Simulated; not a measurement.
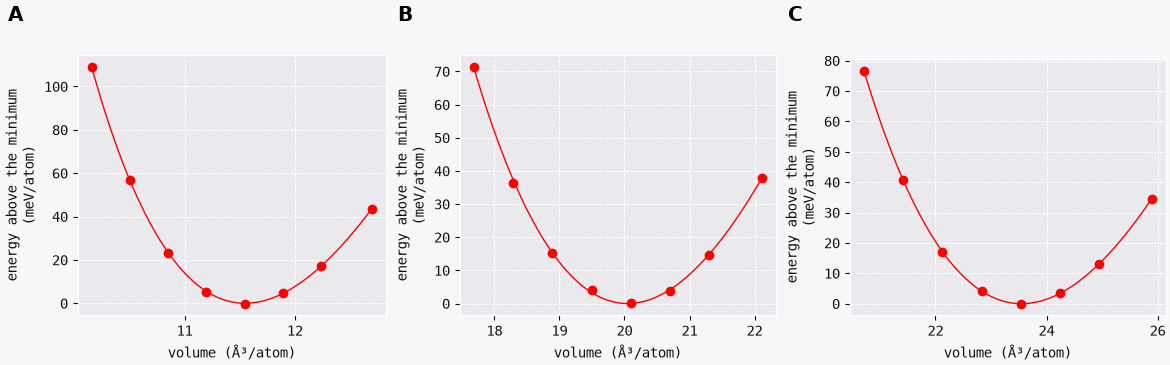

Each panel shows the energy above the minimum against volume for one of these solids: SrAs₂Ru₂, I4/mmm (No. 139); ZnSe, F-43m (No. 216); ZrO₂, P4_2/nmc (No. 137).

Computed with an electronic-structure code: third-order Birch-Murnaghan fit to density functional energies at scaled volumes of the given relaxed cell, shape and atoms relaxed at each volume (as far as symmetry leaves them free); energies count from the fitted minimum; plane waves with PAW datasets, Γ-centred k mesh. Level: PBE, no spin polarisation.

Question: Match the panels to the solids.

Answer: A is ZrO₂ (energy above the minimum from −0.1 meV/atom to 108.9 meV/atom, V0 11.55 Å³/atom, B0 154 GPa); B is SrAs₂Ru₂ (energy above the minimum from 0.2 meV/atom to 71.3 meV/atom, V0 20.05 Å³/atom, B0 66.8 GPa); C is ZnSe (energy above the minimum from 0.0 meV/atom to 76.6 meV/atom, V0 23.55 Å³/atom, B0 56.6 GPa).

Cost: 24 of the runs behind this (inputs of 2 to 6 atoms) took 2.8 s to 2.1 min of wall time each (median 24 s), on 1 to 2 threads of Arm Neoverse V1 or Arm Neoverse V2. The hosts were shared, and the program was a development build.
